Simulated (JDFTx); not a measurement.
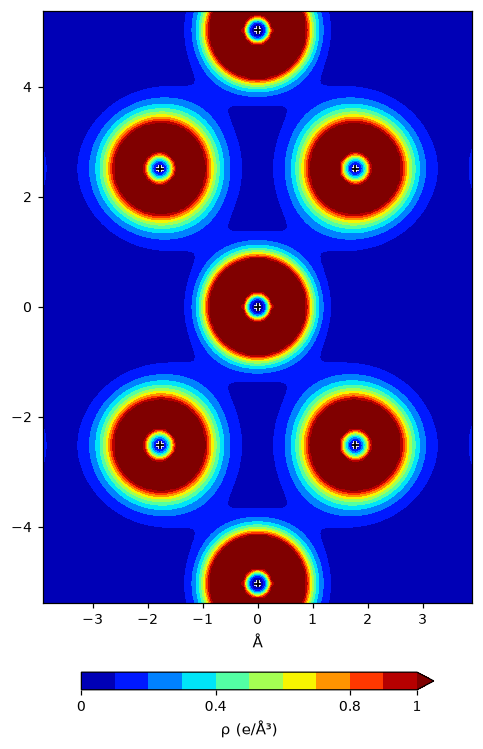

The valence electron density on a plane through atoms (crosses mark nuclei in the plane).

Theory: JDFTx, Kohn-Sham DFT of a periodic cell, PBEsol, PseudoDojo-SR-PBEsol-0.4.1-standard.

Candidates:
A. SrCl₂, a = 7.11 Å, b = 7.11 Å, c = 7.11 Å, α = 90.00°, β = 90.00°, γ = 90.00°. Space group Fm-3m; computed pressure about −3 GPa in this cell.
B. BaH₂, a = 4.46 Å, b = 4.46 Å, c = 6.06 Å, α = 90.00°, β = 90.00°, γ = 120.00°. Space group P6₃/mmc; a structure from a database of computed crystals, not necessarily the ambient phase; computed pressure about −2 GPa in this cell.
C. WS₂, a = 3.15 Å, b = 3.15 Å, c = 12.63 Å, α = 90.00°, β = 90.00°, γ = 120.00°. Space group P6₃/mmc.

Q: Which candidate gave the map?

A: Candidate A: SrCl₂ on the (101) plane of the conventional cell, which holds Sr and Cl. Sr–Cl (3.08 Å): ρ is about 0.13 e/Å³ halfway.

Timing: 3 timed runs behind this (inputs of 3 to 6 atoms) took 1.7 to 20 min of wall time each, on one thread of Arm Neoverse V1 or Intel Xeon Platinum 8375C (Ice Lake). The hosts were shared with other jobs, which can slow a run.
